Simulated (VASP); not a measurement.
## Energy of LiF along an even scaling of the cell

System: LiF (Pm-3m, 2 atoms in the cell).
Method: Kohn-Sham DFT of a periodic cell, PBE, VASP PAW PBE potentials, recommended, no spin polarisation (VASP 6.6.1).

The 7 runs differ only in the geometry, by an even scaling of the cell at fixed fractional positions. The structure derives from a Materials Project entry.

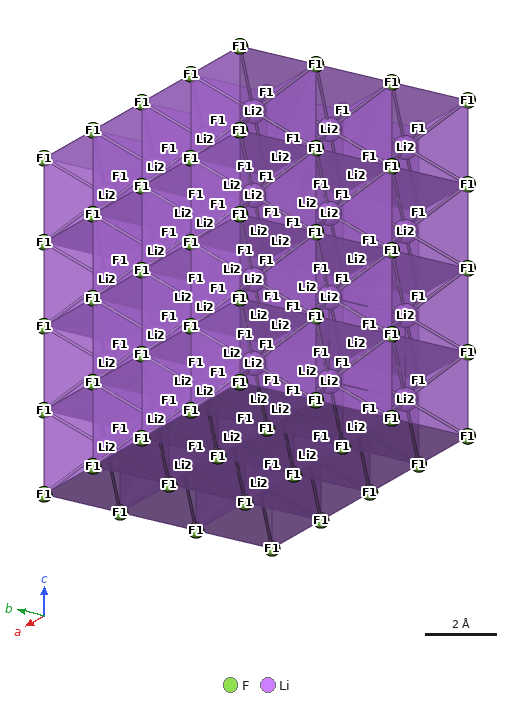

Figure 1. The structure of run 4 (polyhedral view of the cell of the calculation, repeated 3 × 2 × 3, seen at an oblique angle; polyhedra are completed across the faces of the cell; atoms are numbered from 1 in the order of the input).

**INCAR of run 4**
```
SYSTEM = LiF
PREC = Accurate
ENCUT = 520
EDIFF = 1E-7
ISMEAR = -1
SIGMA = 0.05
LREAL = .False.
LASPH = .True.
NELM = 80
ALGO = Normal
ISIF = 2
LWAVE = .False.
LCHARG = .False.
GGA = PE
NBANDS = 12
```

**KPOINTS of run 4**
```
regular mesh
0
Gamma
  10 10 10
  0 0 0
```

**POSCAR of run 4**
```
LiF
1.0
    2.5595330000      0.0000000000      0.0000000000
    0.0000000000      2.5595330000      0.0000000000
    0.0000000000      0.0000000000      2.5595330000
F Li
1 1
Direct
    0.5000000000      0.5000000000      0.5000000000
    0.0000000000      0.0000000000      0.0000000000
```

Command:
```bash
cat potpaw_PBE.64/F/POTCAR potpaw_PBE.64/Li_sv/POTCAR > POTCAR
mpirun -np 1 vasp_std > vasp.out
```

Lattice vectors (Å) and fractional positions of run 4:
```
   2.559533    0.000000    0.000000
   0.000000    2.559533    0.000000
   0.000000    0.000000    2.559533
F   0.500000  0.500000  0.500000
Li  0.000000  0.000000  0.000000
```

Run 6 has the same physical settings and fractional positions; its lattice vectors (Å) are:
```
   2.593215    0.000000    0.000000
   0.000000    2.593215    0.000000
   0.000000    0.000000    2.593215
```

**Results, with one run withheld**

```tsv
run	volume per atom (Å³)	free energy per atom, from the lowest run given (meV)	pressure (GPa)	gap on the mesh (eV)
1	7.881	7.22	4.31	8.04
2	8.049	3.12	2.55	7.85
3	8.216	0.76	0.97	7.68
4	8.384	0.00	−0.46	7.51
5	8.552	0.67	−1.74	7.35
6	8.719	?	?	?
7	8.887	5.71	−3.92	7.06
```

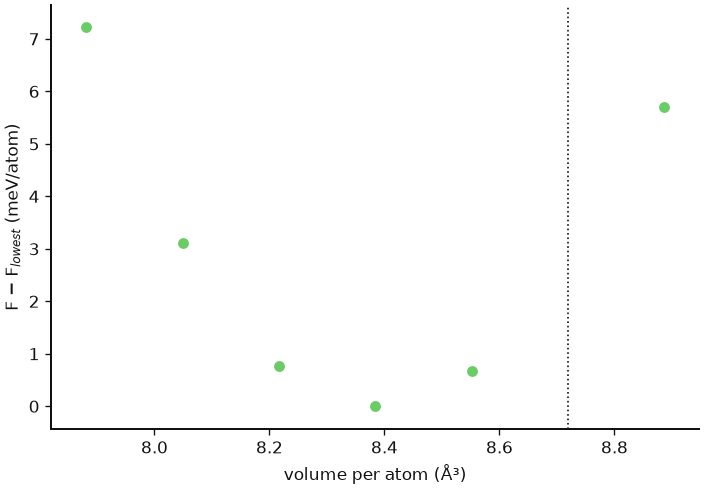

Figure 2. Free energy per atom of the runs given; the dotted line marks run 6.

What should run 6 give?

A cubic polynomial in V^(−2/3) (the Birch–Murnaghan form), fitted to the 6 runs given, misses them by at most 0.01 meV per atom. With x = V^(−2/3) − 0.24360 Å⁻², it reads F = 0.12674 + 185.03 x + 68333 x² + 32023 x³ (meV per atom). At run 6 it gives 2.60 meV per atom, and the run itself gives 2.63. The slope of the fit gives a pressure −dF/dV of −2.43 GPa there, and the run prints −2.89 GPa. The two needn't agree exactly: the fit is approximate, and the printed stress carries an error of its own. The fit has its minimum at 8.387 Å³ per atom, where V d²F/dV² gives 68 GPa: the bulk modulus at this level, since symmetry fixes the shape and the positions. The gap on the mesh goes, without turning, from 8.04 eV in run 1 to 7.06 eV in run 7; run 6 has 7.20 eV. These are gaps of this functional on this mesh, which can miss the band edges; they aren't the measured gap.

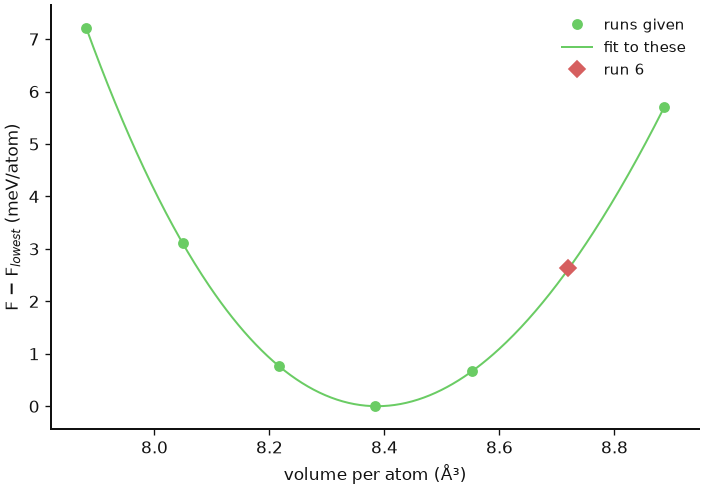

Figure 3. The fit and the withheld run.

**OSZICAR and lines of OUTCAR (run 6)**
```
N       E                     dE             d eps       ncg     rms          rms(c)
DAV:   1     0.310518890112E+02    0.31052E+02   -0.51727E+03  1384   0.822E+02
DAV:   2    -0.844156566460E+01   -0.39493E+02   -0.38100E+02  1676   0.179E+02
DAV:   3    -0.958296302504E+01   -0.11414E+01   -0.11392E+01  1716   0.267E+01
DAV:   4    -0.959439122547E+01   -0.11428E-01   -0.11428E-01  1500   0.291E+00
DAV:   5    -0.959456155070E+01   -0.17033E-03   -0.17032E-03  1668   0.266E-01    0.451E+00
DAV:   6    -0.905488392967E+01    0.53968E+00   -0.25950E+00  1384   0.963E+00    0.145E+00
DAV:   7    -0.904653171207E+01    0.83522E-02   -0.17350E-02  1684   0.117E+00    0.864E-01
DAV:   8    -0.904330529984E+01    0.32264E-02   -0.15883E-02  1756   0.133E+00    0.120E-01
DAV:   9    -0.904333599105E+01   -0.30691E-04   -0.65086E-04  1600   0.237E-01    0.508E-02
DAV:  10    -0.904342329334E+01   -0.87302E-04   -0.13365E-04  1444   0.946E-02    0.780E-03
DAV:  11    -0.904342336596E+01   -0.72617E-07   -0.17482E-06  1752   0.115E-02    0.307E-03
DAV:  12    -0.904342334873E+01    0.17230E-07   -0.80438E-07  1516   0.766E-03
   1 F= -.90434233E+01 E0= -.90434233E+01  d E =-.304418E-11
[... from OUTCAR:]
  free energy    TOTEN  =        -9.04342335 eV
  energy without entropy =       -9.04342335  energy(sigma->0) =       -9.04342335
 E-fermi :   0.9901     XC(G=0):  -9.7451     alpha+bet :-12.2779
  free  energy   TOTEN  =        -9.0434233487 eV
  energy  without entropy=       -9.0434233487  energy(sigma->0) =       -9.04342335
```

Wall-clock times with 2 atoms in the input: PBE single point, 4 s; PBE equation of state (6 runs), 4 to 4.9 s each. They ran on one MPI rank of Intel Xeon 6975P-C (Granite Rapids). This isn't a like-for-like benchmark. The hosts were shared, so the times are rough.
